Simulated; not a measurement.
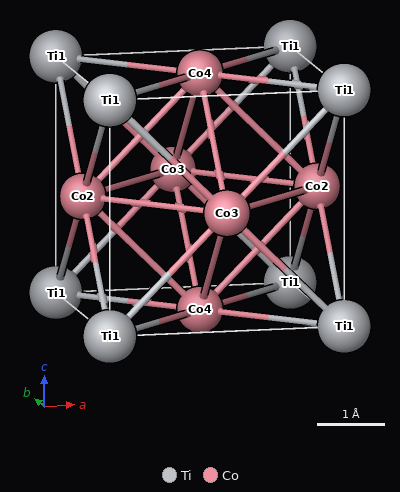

Figure 1. The structure (ball-and-stick view of the cell of the calculation, seen slightly off an axis; atoms are numbered from 1 in the order of the input). An atom can appear more than once, as a periodic image. Near neighbours in the periodic cell (some may lie outside the picture): Ti has 12 Co at 2.56 Å; Co has 8 Co at 2.56 Å and 4 Ti at 2.56 Å.

Single-point calculation of TiCo3

- system: TiCo3 (Pm-3m, 4 atoms in the cell)
- method: DFT PBEsol, scalar-relativistic, plane waves, PAW, spin-polarised

The structure derives from an entry of the Crystallography Open Database. It belongs to a series of runs on one base structure; here: extra bands: 12 bands. Figures and captions count atoms from 1; the log counts them from 0 in places.

## What the program printed
```
scf.n_extra_bands = 12 over 32 filled bands (N_el = 63.0): the run solves 44 bands
Engine: dft, x86_64-unknown-linux-gnu
Pseudopotentials: kind: paw
Pseudopotential: Ti, paw, valence charge 12, recommended cutoff 420 eV (normal), Ti.paw
Pseudopotential: Co, paw, valence charge 17, recommended cutoff 420 eV (normal), Co.paw
Functional definition: PBEsol
  exchange = pbesol_x
  correlation = pbesol_c
Crystal: 4 atoms, lattice volume = 47.202 Å³
Basis set: ecut = 420 eV, 925 PW (Γ), exchange–correlation on 50×50×50 points (8 copies of the dense FFT grid, shifted against one another)
Bands: 44, of which v1, the nominal top of the filled ones, is band 32 counted from 1 (31 counted from 0)
Symmetry: 48 space group operations
Space group: Pm-3m (ITA 221), of the structure as read, at distance tolerance 3.6e-5 Å
Magnetic group: BNS 221.92 (UNI 1594), of the structure as read, at distance tolerance 3.6e-5 Å
k-points: 84 of 1728
Non-local potential: Ti, projectors of the file, l = 0: 3, l = 1: 2, l = 2: 3, l = 3: 1
Non-local potential: Co, projectors of the file, l = 0: 3, l = 1: 2, l = 2: 3, l = 3: 1
PAW form: soft (Blöchl's): semilocal exchange-correlation on the pseudo side does not see the compensation charge
PAW frozen core: Ti, regenerated for the run's functional, and the local potential with it (the file was generated under x = pbe(κ = 0.804, μ = 0.2195149727645171), c = pbe(β = 0.06672455060314922))
PAW frozen core: Co, regenerated for the run's functional, and the local potential with it (the file was generated under x = pbe(κ = 0.804, μ = 0.2195149727645171), c = pbe(β = 0.06672455060314922))
PAW one-centre angular grid: Ti, 590 points (default); XC on 64 Gauss nodes
PAW one-centre angular grid: Co, 590 points (default); XC on 64 Gauss nodes
Initial density: superposition of atomic densities (chi_scale 0.1, normalization cell)
Starting moments: Σ|m| = 4.05 μB on 4 of 4 sites
Initial wavefunctions: pseudopotential atomic-orbital guess
Functional: x = pbesol(κ = 0.804, μ = 0.12345679012345678), c = pbesol(β = 0.046)
SCF iter   1: F=—  HF=-17754.510610 eV  |F-HF|=—  |Δ(HF+E_count)|=         —  Δρ=1.21e-1 (↑1.21e-1 ↓4.44e-2)  dr2=6.08e0  dr2_m=1.23e0  M=1.732 μB ∫|m|=2.277 μB  β_m=0.30  ethr=3.10e-3  ⟨swp⟩=5.3  Hψ=23158  notcnv=0  defer=6
Mixer restart at iter 1: flushing history
preconditioner: auto → Kerker (q_TF=auto, 2.863 Å⁻¹)  [metal: Δε(μ)=0.010 eV  Ē_g=12.273 eV  σ=0.200 eV  W_gap=0.01  n_scr=18 (ndim 8)  ℏωp=32.9 eV  f_vac=0.000  D(μ)=4.99/eV (n_scr^D=80)]
spin=Collinear: Kerker preconditioning applied to the charge; magnetization (m = ρ↑ − ρ↓) channel mixes plain (no charge-response kernel on spin).
SCF iter   2: F=—  HF=-17752.044239 eV  |F-HF|=—  |Δ(HF+E_count)|=    2.47e0  Δρ=2.81e-2 (↑2.69e-2 ↓2.81e-2)  dr2=9.09e-1  dr2_m=1.20e-1  M=2.122 μB ∫|m|=2.815 μB  β_m=0.34  ethr=3.10e-3  ⟨swp⟩=2.0  Hψ=13027  notcnv=0  defer=85
SCF iter   3: F=—  HF=-17752.862027 eV  |F-HF|=—  |Δ(HF+E_count)|=   8.18e-1  Δρ=2.11e-2 (↑1.12e-2 ↓2.11e-2)  dr2=4.68e-1  dr2_m=3.22e-2  M=2.123 μB ∫|m|=2.883 μB  β_m=0.64  ethr=1.44e-3  ⟨swp⟩=2.0  Hψ=9378  notcnv=0  defer=91
SCF iter   4: F=—  HF=-17754.098624 eV  |F-HF|=—  |Δ(HF+E_count)|=    1.24e0  Δρ=1.50e-2 (↑1.05e-2 ↓1.50e-2)  dr2=2.79e-1  dr2_m=3.52e-3  M=1.995 μB ∫|m|=2.822 μB  β_m=0.82  ethr=7.43e-4  ⟨swp⟩=2.1  Hψ=11777  notcnv=0  defer=90
SCF iter   5: F=—  HF=-17754.258617 eV  |F-HF|=—  |Δ(HF+E_count)|=   1.60e-1  Δρ=1.65e-2 (↑1.65e-2 ↓8.72e-3)  dr2=1.73e-1  dr2_m=7.34e-3  M=1.750 μB ∫|m|=2.566 μB  β_m=0.88  ethr=4.43e-4  ⟨swp⟩=2.0  Hψ=13315  notcnv=0  defer=108
SCF iter   6: F=—  HF=-17754.260495 eV  |F-HF|=—  |Δ(HF+E_count)|=   1.88e-3  Δρ=8.90e-3 (↑8.90e-3 ↓3.96e-3)  dr2=4.53e-2  dr2_m=2.98e-3  M=1.790 μB ∫|m|=2.619 μB  β_m=0.94  ethr=2.75e-4  ⟨swp⟩=2.0  Hψ=7993  notcnv=0  defer=108
SCF iter   7: F=—  HF=-17754.260564 eV  |F-HF|=—  |Δ(HF+E_count)|=   6.90e-5  Δρ=1.35e-3 (↑1.35e-3 ↓7.82e-4)  dr2=5.02e-4  dr2_m=3.84e-4  M=1.828 μB ∫|m|=2.665 μB  β_m=0.97  ethr=7.19e-5  ⟨swp⟩=2.0  Hψ=9466  notcnv=0  defer=107
SCF iter   8: F=—  HF=-17754.260599 eV  |F-HF|=—  |Δ(HF+E_count)|=   3.44e-5  Δρ=9.36e-4 (↑9.36e-4 ↓8.77e-4)  dr2=1.36e-4  dr2_m=3.19e-4  M=1.818 μB ∫|m|=2.646 μB  β_m=0.99  ethr=7.97e-7  ⟨swp⟩=2.1  Hψ=13387  notcnv=0  defer=107
SCF iter   9: F=—  HF=-17754.260597 eV  |F-HF|=—  |Δ(HF+E_count)|=   2.00e-6  Δρ=7.81e-4 (↑7.81e-4 ↓3.17e-4)  dr2=6.42e-5  dr2_m=1.27e-4  M=1.809 μB ∫|m|=2.630 μB  β_m=0.99  ethr=2.16e-7  ⟨swp⟩=2.0  Hψ=11242  notcnv=0  defer=107
SCF iter  10: F=—  HF=-17754.260575 eV  |F-HF|=—  |Δ(HF+E_count)|=   2.23e-5  Δρ=3.91e-4 (↑2.22e-4 ↓3.91e-4)  dr2=1.54e-4  dr2_m=3.35e-6  M=1.793 μB ∫|m|=2.604 μB  β_m=1.00  ethr=1.02e-7  ⟨swp⟩=2.0  Hψ=10591  notcnv=0  defer=107
SCF iter  11: F=—  HF=-17754.260581 eV  |F-HF|=—  |Δ(HF+E_count)|=   6.48e-6  Δρ=1.37e-4 (↑1.37e-4 ↓3.79e-5)  dr2=7.40e-6  dr2_m=1.27e-6  M=1.799 μB ∫|m|=2.612 μB  β_m=0.88  ethr=1.02e-7  ⟨swp⟩=2.3  Hψ=11831  notcnv=0  defer=107
SCF iter  12: F=—  HF=-17754.260580 eV  |F-HF|=—  |Δ(HF+E_count)|=   8.41e-7  Δρ=2.93e-5 (↑1.26e-5 ↓2.93e-5)  dr2=4.28e-7  dr2_m=1.40e-7  M=1.799 μB ∫|m|=2.613 μB  β_m=0.94  ethr=1.17e-8  ⟨swp⟩=2.0  Hψ=9757  notcnv=0  defer=107
SCF iter  13: F=—  HF=-17754.260580 eV  |F-HF|=—  |Δ(HF+E_count)|=   2.17e-8  Δρ=6.29e-6 (↑6.29e-6 ↓1.99e-6)  dr2=2.05e-8  dr2_m=4.01e-9  M=1.800 μB ∫|m|=2.614 μB  β_m=0.97  ethr=6.79e-10  ⟨swp⟩=2.0  Hψ=10289  notcnv=0  defer=107
SCF iter  14: F=-17754.260580 eV  HF=-17754.260580 eV  |F-HF|=4.54e-8  |Δ(HF+E_count)|=   6.23e-9  Δρ=5.20e-6 (↑5.20e-6 ↓5.18e-6)  dr2=4.94e-8  dr2_m=4.32e-11  M=1.800 μB ∫|m|=2.614 μB  ethr=3.26e-11  ⟨swp⟩=4.3  Hψ=21075  notcnv=0
SCF 1 converged in 14 iterations: F = -17754.260580 eV  dr2 = 4.94e-8
  greatest PAW one-centre occupation: 1.000 electrons in one spin orbital (limit 2), on the Co atom at site 3 (counted from 0), in its partial waves of l = 1
```

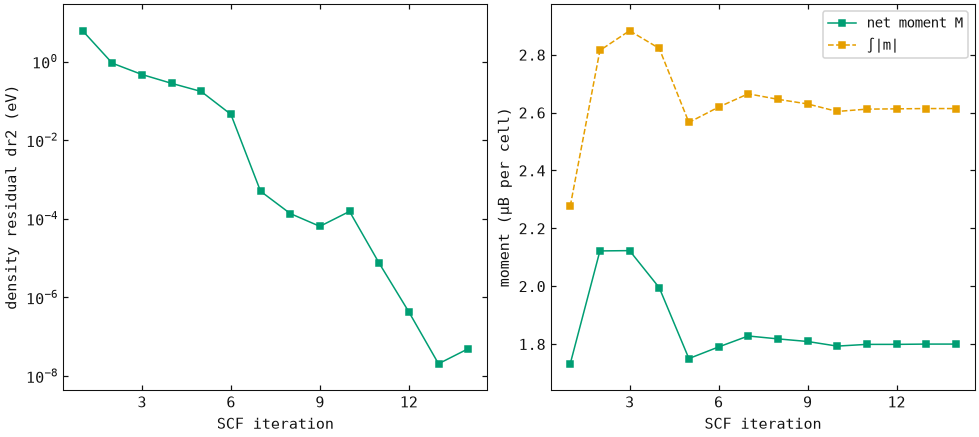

Figure 2. Convergence of the self-consistent field: density residual dr2 and magnetic moment against the SCF iteration. The residual falls unevenly and jumps up by a factor of two or more 2 times on the way down. The net moment goes from 1.7 to 1.8 μB per cell.

```
SCF converged after 14 iterations
Magnetization: 1.7997 μB (32.3998 up, 30.6002 down)
Absolute magnetization: 2.6145 μB (∫|ρ↑−ρ↓|, with the PAW one-centre terms)
Spin contamination: 0.0958 ħ² per cell (⟨S²⟩ above its minimum at these occupations)
Per-site moments (μB) at R_I (Å): [(-0.24998006600199071, 1.0541371117233753), (0.7326025041742604, 1.0541371117233753), (0.7326025041742604, 1.0541371117233753), (0.7326025041742605, 1.0541371117233753)]
Free energy (F): -17754.260580 eV
Harris-Foulkes:  -17754.260580 eV  (|F-HF|=4.54e-8)
Internal energy: -17753.574718 eV  (E = F + TS)
E sigma→0 (E₀):  -17753.917649 eV
Entropy (-TS):   -0.685862 eV (-171.466 meV/atom)
Fermi energy:    17.495156 eV
--- Per-component energies (eV) ---
  E_band       = -880.412082
  E_kinetic    = 1640.023765
  E_local      = -9633.015113  (includes V_loc(G=0)·N_el)
  E_nonlocal   = 1372.877073
  E_hartree    = 4054.682369
  E_xc         = -571.751354
  E_vxc        = -737.443246  (∫ρ·V_xc dr)
  E_paw        = -5469.682892  (= ΣΔE_a)
  E_vpaw       = -1632.200005  (= ΣTr[D̂ρ^β])
  E_aug_tail   = 0.000314  (compensation charges beyond the density's cutoff)
  E_ewald      = -9147.413523
  E_core_change = 0.704642  (= ΣΔE_core)
  E_smearing   = -0.685862  (= −TS)
  E_closure    = -0.000000  (closes the sum)
  Σ components = -17754.260580   (vs F -17754.260580, Δ=0.00e0)
--- Forces (eV/Å), atoms counted from 1 ---
  atom   1  Ti    -0.00000000     0.00000000    -0.00000000
  atom   2  Co     0.00000000     0.00000000     0.00000000
  atom   3  Co     0.00000000    -0.00000000    -0.00000000
  atom   4  Co     0.00000000     0.00000000     0.00000000
  max |Σ_I F_I| component: 4.12e-28 eV/Å
--- Stress (GPa, compression-positive) ---
      -11.428221       0.000000       0.000000
        0.000000     -11.428221       0.000000
        0.000000       0.000000     -11.428221
  P = ⅓ Tr σ = -11.4282 GPa (-114.282 kbar)
--- Band table (eV; the first three rows and the last of 168) ---
  k-point 0 ↑: bands = ["-77.3919", "-77.3526", "-77.3526", "-40.8841", "-40.8841", "-40.8841", "-40.7393", "-40.7393", "-40.7393", "-40.7068", "-40.7068", "-40.7068", "-38.7177", "-15.0849", "-15.0849", "-15.0849", "9.4311", "13.0707", "13.0707", "13.3800", "13.8590", "13.8590", "13.8590", "15.9261", "15.9261", "15.9261", "16.8758", "16.8758", "17.3697", "17.6520", "17.6520", "17.6520", "19.6990", "19.6990", "20.5007", "20.5007", "20.5007", "20.7617", "20.7617", "20.7617", "28.4255", "28.4410", "28.4410", "30.7530"]
  k-point 1 ↑: bands = ["-77.3912", "-77.3532", "-77.3526", "-40.8826", "-40.8826", "-40.8817", "-40.7398", "-40.7398", "-40.7395", "-40.7101", "-40.7078", "-40.7078", "-38.7167", "-15.0889", "-15.0851", "-15.0851", "9.5224", "13.1049", "13.1271", "13.4150", "13.8893", "13.8953", "13.8953", "15.8911", "15.9494", "15.9494", "16.8408", "16.8813", "17.3360", "17.5095", "17.5095", "17.6521", "19.4105", "19.6609", "20.0581", "20.0581", "20.4224", "20.7551", "21.3466", "21.3466", "28.4018", "28.4060", "28.8896", "30.6000"]
  k-point 2 ↑: bands = ["-77.3894", "-77.3549", "-77.3526", "-40.8784", "-40.8784", "-40.8749", "-40.7412", "-40.7412", "-40.7398", "-40.7194", "-40.7105", "-40.7105", "-38.7141", "-15.0998", "-15.0855", "-15.0855", "9.7925", "13.1834", "13.2899", "13.5215", "13.9782", "14.0040", "14.0040", "15.7891", "16.0139", "16.0139", "16.7390", "16.8944", "17.1460", "17.1460", "17.2359", "17.6524", "18.6374", "19.5561", "19.6084", "19.6084", "20.2908", "20.7375", "22.1781", "22.1781", "28.2993", "28.3128", "30.0620", "30.2497"]
  k-point 83 ↓: bands = ["-76.4954", "-76.4954", "-76.4954", "-40.0605", "-40.0123", "-40.0123", "-40.0123", "-39.8616", "-39.8616", "-39.8616", "-39.8407", "-39.8407", "-38.9483", "-15.3625", "-15.3625", "-15.3625", "13.2951", "13.2951", "13.2951", "14.0846", "16.1962", "16.1962", "16.1962", "16.5188", "16.5188", "16.5188", "16.6882", "16.6882", "17.2978", "18.0149", "18.0149", "18.0149", "18.2605", "18.2605", "18.2605", "19.6622", "19.6622", "19.6622", "20.3867", "20.3867", "25.4449", "25.4449", "25.4449", "26.6214"]
--- Löwdin populations: 4 sites ---
  site symbol       q [e]    m [muB]
     0     Ti     11.8702    -0.3372
     1     Co     16.7915     0.7393
     2     Co     16.7915     0.7393
     3     Co     16.7915     0.7393
  spilling = 0.011990 (of n_electrons = 63.000000)
```

## File populations.tsv
```
# site	symbol	l	j	q_up	q_dn
# orbitals = lowdin
# n_electrons = 63.000000
# spilling = 0.011990
0	Ti	0_3S	-	0.964959	0.964264
0	Ti	0_4S	-	0.484279	0.485556
0	Ti	1_3P	-	2.995728	2.995967
0	Ti	2_3D	-	1.321518	1.657881
1	Co	0_3S	-	0.991650	0.991893
1	Co	0_4S	-	0.446612	0.456989
1	Co	1_3P	-	2.997678	2.997770
1	Co	2_3D	-	4.329433	3.579466
2	Co	0_3S	-	0.991650	0.991893
2	Co	0_4S	-	0.446612	0.456989
2	Co	1_3P	-	2.997678	2.997770
2	Co	2_3D	-	4.329433	3.579466
3	Co	0_3S	-	0.991650	0.991893
3	Co	0_4S	-	0.446612	0.456989
3	Co	1_3P	-	2.997678	2.997770
3	Co	2_3D	-	4.329433	3.579466
```

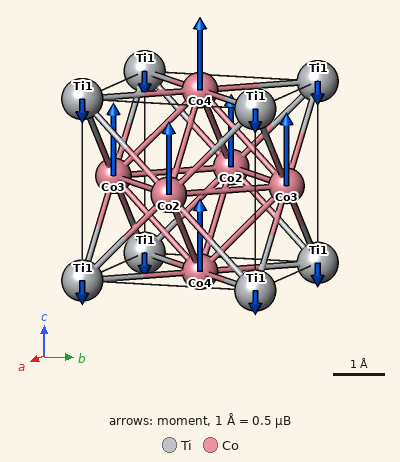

Figure 3. Magnetic moments of the sites as blue arrows (ball-and-stick view of the cell of the calculation, seen slightly off an axis; atoms are numbered from 1 in the order of the input); small moments hardly show. The run is collinear, so the axis drawn is arbitrary. Site moments: all 3 Co atoms (0.73 μB); Ti1 (−0.25 μB). They are counted near the atoms and needn't add up to the moment of the cell.

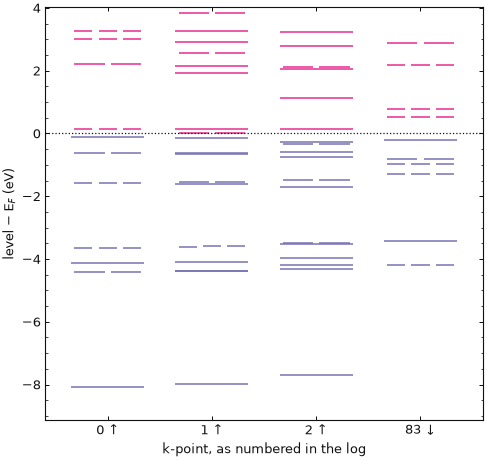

Figure 4. Kohn–Sham levels near the Fermi level (dotted) at the few k-points that the log prints; levels within 0.02 eV of each other stand side by side. The system is metallic on the full mesh.

The run was set up as follows.

## Input
```yaml
crystal:
  lattice:
    - [3.614, 0.0, 0.0]
    - [0.0, 3.614, 0.0]
    - [0.0, 0.0, 3.614]
  atoms:
    - { symbol: Ti, position: [0.0, 0.0, 0.0], spin: -0.42 }
    - { symbol: Co, position: [0.0, 0.5, 0.5], spin: 1.21 }
    - { symbol: Co, position: [0.5, 0.0, 0.5], spin: 1.21 }
    - { symbol: Co, position: [0.5, 0.5, 0.0], spin: 1.21 }
basis:
  ecutwfc: 420
kpoints:
  mp_grid: { grid: [12, 12, 12] }
hamiltonian:
  xc: pbesol
scf:
  occupations: { method: fermi_dirac, width: 0.2 }
  n_extra_bands: 12
output:
  forces: true
  stress: true
  eigenvalues: true
  populations: true
magnetization:
  spin_polarized: true
```

Launch command:
```bash
dft run input.yaml --threads 1 --pin off --max-ram 2560MiB --backend cpu --events-out ev --progress --plain --runs-dir out
```

## Results in brief

```csv
quantity,value
outcome,converged
space group (tolerance 0.01 Å),Pm-3m (221)
electrons treated,63
free energy,−17754.2606 eV
Fermi energy,17.495 eV
gap on the k-point mesh,none (metallic)
net moment of the cell,1.80 μB
integrated absolute moment,2.61 μB
pressure,−11.43 GPa
largest force (length of the vector),under 0.001 eV/Å
hardware,"1 thread of Intel Xeon (Granite Rapids), 192 GiB of memory available, shared host"
wall time,22 s
peak memory,0.63 GiB
```

## Notes

The cell is under a tension of 11.4 GPa at this level, so it is not at its volume of zero pressure.
